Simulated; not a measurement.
Single-point calculation, with input and output: Ga26Sb27 (charge −1) (part 3 of 3)

Continued. System: Ga26Sb27 (defect cell, 53 atoms in the cell, total charge −1). Method: DFT PBE, scalar-relativistic, plane waves, PAW, spin-polarised; cutoff 420 eV, 1×1×1 k-mesh, Gaussian smearing of 0.05 eV, collinear spins. The structure derives from an entry of the Crystallography Open Database.

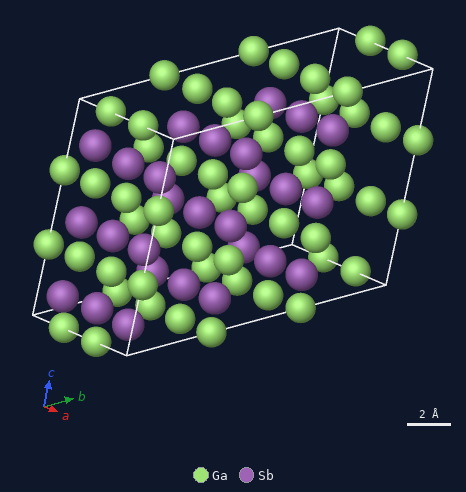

**Figure 1.** The structure (spheres-only view of the cell of the calculation, seen slightly off an axis). An atom can appear more than once, as a periodic image.

## The program's output, continued
```
  k-point 0 ↑: bands = ["-21.1587", "-21.1581", "-21.1579", "-21.1576", "-21.1568", "-21.1565", "-21.1556", "-21.1551", "-21.1548", "-21.1536", ... 237 levels left out ..., "-7.3533", "-7.3531", "-7.3529", "-7.3524", "-7.3515", "-7.3504", "-7.3498", "-7.3486", "-7.3481", "-7.3476", "-7.3472", "-7.3464", "-7.3457", "-7.3450", "-7.3430", "-7.3427", "-7.3413", "-7.3403", "-3.8137", "-2.8651", "-2.8249", "-2.8246", "-2.8244", "-2.7685", "-2.7659", "-2.7635", "-2.6605", "-2.4104", "-2.4103",
      "-2.3710", "-2.3694", "-2.3680", "-2.2503", "-1.6785", "-1.6783", "-1.6722", "-1.6715", "-1.6706", "-1.6230", "-1.6207", "-1.6184", "-1.4943", "-1.4888", "-1.4828", "-1.4464", "1.1646", "1.1654", "1.1664", "1.1976", "1.1986", "1.1992", "1.2012", "1.2023", "1.2660", "1.2678", "1.2696", "1.7426", "2.3324", "2.3328", "2.3337", "2.3520", "2.3525", "2.3857", "2.4289", "2.4343", "2.4379", "2.4402", "2.4844", "2.4881",
      "2.4914", "3.8664", "3.9013", "3.9024", "3.9032", "3.9050", "3.9062", "3.9065", "3.9194", "3.9196", "4.0270", "4.0282", "4.0298", "4.6070", "5.4391", "5.4402", "5.4405", "5.4567", "5.4573", "5.4585", "5.4749", "5.4764", "5.4771", "5.5249", "5.5253", "5.5266", "5.6496", "5.6515", "5.6524", "5.6821", "5.6825", "5.7763", "5.7822", "5.7852", "5.7864", "6.0015", "6.0028", "6.0037", "6.6339", "6.6347",
      "6.6361", "6.6513", "6.6532", "6.6553", "6.6736", "6.6745", "6.7240", "6.7261", "6.7316", "6.7464", "6.7478", "7.1196", "7.1206", "7.1225", "7.7129", "7.7181", "7.7228", "7.7347", "8.1912", "8.1986", "8.2001", "8.2023", "8.2535", "8.2561", "8.2587", "8.4715", "8.5206", "8.5215", "8.5871", "8.5875", "8.5878", "8.8590", "9.1387", "9.1396", "9.2462", "9.2496", "9.2517", "9.2523", "9.2529", "9.2560",
      "9.2636", "9.2659", "9.2698", "9.6065", "9.6727", "9.6735", "9.8150", "9.8173", "9.8198", "10.4174", "10.4202", "10.4243", "10.5925", "11.2446", "11.2449", "11.3395", "11.3417", "11.3440", "11.3516", "11.3537", "11.3552", "11.3762", "11.3764", "11.3808", "11.3895", "11.3952", "11.6440", "11.6492", "11.6530", "12.5818", "12.5831", "12.5840", "12.7620", "12.7629", "12.7650", "12.7656", "12.7659", "12.8421", "12.8428", "12.8434",
      "13.4140", "13.4804", "13.5108", "13.5125", "13.5144", "13.5417", "13.5828", "13.5846", "13.5879", "13.5882", "13.5895"]
  k-point 0 ↓: bands = ["-21.1436", "-21.1431", "-21.1428", "-21.1425", "-21.1418", "-21.1414", "-21.1394", "-21.1390", "-21.1386", "-21.1375", ... 237 levels left out ..., "-7.3486", "-7.3475", "-7.3471", "-7.3467", "-7.3459", "-7.3457", "-7.3441", "-7.3436", "-7.3434", "-7.3428", "-7.3425", "-7.3420", "-7.3411", "-7.3405", "-7.3385", "-7.3381", "-7.3366", "-7.3356", "-3.7727", "-2.8263", "-2.7861", "-2.7857", "-2.7855", "-2.7250", "-2.7221", "-2.7198", "-2.6163", "-2.3683", "-2.3682",
      "-2.3238", "-2.3222", "-2.3207", "-2.1814", "-1.6302", "-1.6295", "-1.6285", "-1.6216", "-1.6214", "-1.5937", "-1.5914", "-1.5890", "-1.3965", "-1.3909", "-1.3838", "-1.3738", "1.1976", "1.1986", "1.1995", "1.2287", "1.2290", "1.2358", "1.2372", "1.2389", "1.3056", "1.3074", "1.3090", "1.7911", "2.3670", "2.3674", "2.3683", "2.3900", "2.3904", "2.4140", "2.4668", "2.4765", "2.4799", "2.4820", "2.5297", "2.5330",
      "2.5360", "3.8962", "3.9314", "3.9318", "3.9327", "3.9329", "3.9333", "3.9338", "3.9643", "3.9645", "4.0887", "4.0897", "4.0912", "4.7564", "5.4811", "5.4821", "5.4824", "5.5010", "5.5014", "5.5022", "5.5220", "5.5231", "5.5236", "5.5584", "5.5590", "5.5604", "5.6915", "5.6931", "5.6938", "5.7373", "5.7378", "5.8031", "5.8296", "5.8322", "5.8342", "6.0596", "6.0607", "6.0615", "6.6844", "6.6848",
      "6.6860", "6.6957", "6.6974", "6.6992", "6.7142", "6.7152", "6.7671", "6.7692", "6.7740", "6.8024", "6.8034", "7.2132", "7.2138", "7.2154", "7.7685", "7.8082", "7.8128", "7.8171", "8.2181", "8.2316", "8.2332", "8.2355", "8.2923", "8.2948", "8.2976", "8.5033", "8.5519", "8.5528", "8.6159", "8.6164", "8.6166", "8.8864", "9.1682", "9.1690", "9.2753", "9.2788", "9.2807", "9.2812", "9.2823", "9.2851",
      "9.2976", "9.2996", "9.3030", "9.6335", "9.6985", "9.6993", "9.8511", "9.8534", "9.8559", "10.4461", "10.4490", "10.4530", "10.6437", "11.2799", "11.2801", "11.3700", "11.3721", "11.3743", "11.3777", "11.3797", "11.3812", "11.4044", "11.4045", "11.4148", "11.4233", "11.4290", "11.6890", "11.6943", "11.6981", "12.6356", "12.6366", "12.6373", "12.7940", "12.7952", "12.7966", "12.7989", "12.7997", "12.8771", "12.8777", "12.8783",
      "13.4498", "13.5033", "13.5435", "13.5451", "13.5470", "13.5627", "13.6229", "13.6240", "13.6252", "13.6264", "13.6286"]
--- Löwdin populations: 53 sites ---
  site symbol       q [e]    m [muB]
     0     Ga     13.2750     0.0204
     1     Ga     13.2753     0.0206
     2     Ga     13.2747     0.0203
     3     Ga     13.2736     0.0054
     4     Ga     13.2746     0.0201
     5     Ga     13.2753     0.0203
     6     Ga     13.2745     0.0205
     7     Ga     13.2735     0.0368
     8     Ga     13.2753     0.0202
     9     Ga     13.2735     0.0054
    10     Ga     13.2749     0.0204
    11     Ga     13.2738     0.0053
    12     Ga     13.2740     0.0053
    13     Ga     13.2724     0.0178
    14     Ga     13.2749     0.0202
    15     Ga     13.2722     0.0179
    16     Ga     13.2722     0.0179
    17     Ga     13.2752     0.0206
    18     Ga     13.2749     0.0202
    19     Ga     13.2736     0.0366
    20     Ga     13.2745     0.0201
    21     Ga     13.2720     0.0179
    22     Ga     13.2721     0.0179
    23     Ga     13.2734     0.0366
    24     Ga     13.2720     0.0180
    25     Ga     13.2734     0.0368
    26     Sb     14.8390     0.2301
    27     Sb     14.7001     0.1149
    28     Sb     14.8374     0.2276
    29     Sb     14.7003     0.1143
    30     Sb     14.7010     0.1141
    31     Sb     14.7201     0.0382
    32     Sb     14.8346     0.2245
    33     Sb     14.7207     0.0385
    34     Sb     14.7210     0.0385
    35     Sb     14.7001     0.1144
    36     Sb     14.7005     0.1141
    37     Sb     14.7196     0.0381
    38     Sb     14.7011     0.1136
    39     Sb     14.7197     0.0393
    40     Sb     14.7197     0.0393
    41     Sb     14.7203     0.0381
    42     Sb     14.7199     0.0393
    43     Sb     14.7209     0.0383
    44     Sb     14.8352     0.2270
    45     Sb     14.7200     0.0382
    46     Sb     14.7205     0.0384
    47     Sb     14.7202     0.0381
    48     Sb     14.7201     0.0392
    49     Sb     14.7207     0.0381
    50     Sb     14.7212     0.0384
    51     Sb     14.7214     0.0384
    52     Sb     14.7107     0.0202
  spilling = 0.001469 (of n_electrons = 744.000000)
--- Bader charges: 53 sites ---
  site symbol  charge [e]  shift [e]    m [muB]
     0     Ga      0.3274     0.0007     0.0291
     1     Ga      0.3272     0.0007     0.0292
     2     Ga      0.3273     0.0007     0.0289
     3     Ga      0.3513     0.0008     0.0120
     4     Ga      0.3278     0.0007     0.0286
     5     Ga      0.3281     0.0007     0.0288
     6     Ga      0.3281     0.0007     0.0289
     7     Ga      0.3569     0.0007     0.0306
     8     Ga      0.3275     0.0007     0.0288
     9     Ga      0.3516     0.0008     0.0120
    10     Ga      0.3273     0.0007     0.0289
    11     Ga      0.3513     0.0008     0.0119
    12     Ga      0.3511     0.0008     0.0119
    13     Ga      0.3558     0.0007     0.0186
    14     Ga      0.3282     0.0007     0.0286
    15     Ga      0.3559     0.0007     0.0187
    16     Ga      0.3559     0.0007     0.0187
    17     Ga      0.3281     0.0007     0.0291
    18     Ga      0.3286     0.0007     0.0287
    19     Ga      0.3572     0.0007     0.0304
    20     Ga      0.3286     0.0007     0.0285
    21     Ga      0.3560     0.0007     0.0187
    22     Ga      0.3560     0.0007     0.0187
    23     Ga      0.3572     0.0007     0.0305
    24     Ga      0.3560     0.0007     0.0188
    25     Ga      0.3570     0.0007     0.0306
    26     Sb     -0.2363     0.0004     0.2176
    27     Sb     -0.3701     0.0007     0.1085
    28     Sb     -0.2349     0.0004     0.2154
    29     Sb     -0.3700     0.0007     0.1079
    30     Sb     -0.3703     0.0007     0.1077
    31     Sb     -0.3982     0.0007     0.0402
    32     Sb     -0.2365     0.0004     0.2127
    33     Sb     -0.3988     0.0007     0.0405
    34     Sb     -0.3990     0.0007     0.0404
    35     Sb     -0.3699     0.0007     0.1080
    36     Sb     -0.3701     0.0007     0.1078
    37     Sb     -0.3980     0.0007     0.0401
    38     Sb     -0.3702     0.0007     0.1072
    39     Sb     -0.3910     0.0007     0.0380
    40     Sb     -0.3910     0.0007     0.0380
    41     Sb     -0.3985     0.0007     0.0400
    42     Sb     -0.3911     0.0007     0.0380
    43     Sb     -0.3989     0.0007     0.0402
    44     Sb     -0.2390     0.0004     0.2148
    45     Sb     -0.3983     0.0007     0.0401
    46     Sb     -0.3986     0.0007     0.0403
    47     Sb     -0.3983     0.0007     0.0401
    48     Sb     -0.3913     0.0007     0.0379
    49     Sb     -0.3987     0.0007     0.0400
    50     Sb     -0.3992     0.0007     0.0403
    51     Sb     -0.3993     0.0007     0.0403
    52     Sb     -0.3879     0.0008     0.0241
  estimated error of the sums over rays = 5.8e-4 e
```

## Key numbers

- outcome: converged
- electrons treated: 744
- free energy: −273423.6359 eV
- Fermi energy: 7.760 eV
- gap on the k-point mesh: 0.03 eV
- net moment of the cell: 2.79 μB
- integrated absolute moment: 2.85 μB
- largest force (length of the vector): 0.078 eV/Å
- hardware: 8 threads of Arm Neoverse V2, 24 GiB of memory available, shared host
- wall time: 2.1 min (CPU time 16 min)
- peak memory: 3.9 GiB

## Remarks

Warnings of the run: no lower state was ruled out. The cell is charged and computed with a neutralising background, so its energy and pressure depend on the cell and aren't those of a real crystal. The k-point mesh may be coarse for a cell of this size, so the results may not be converged.
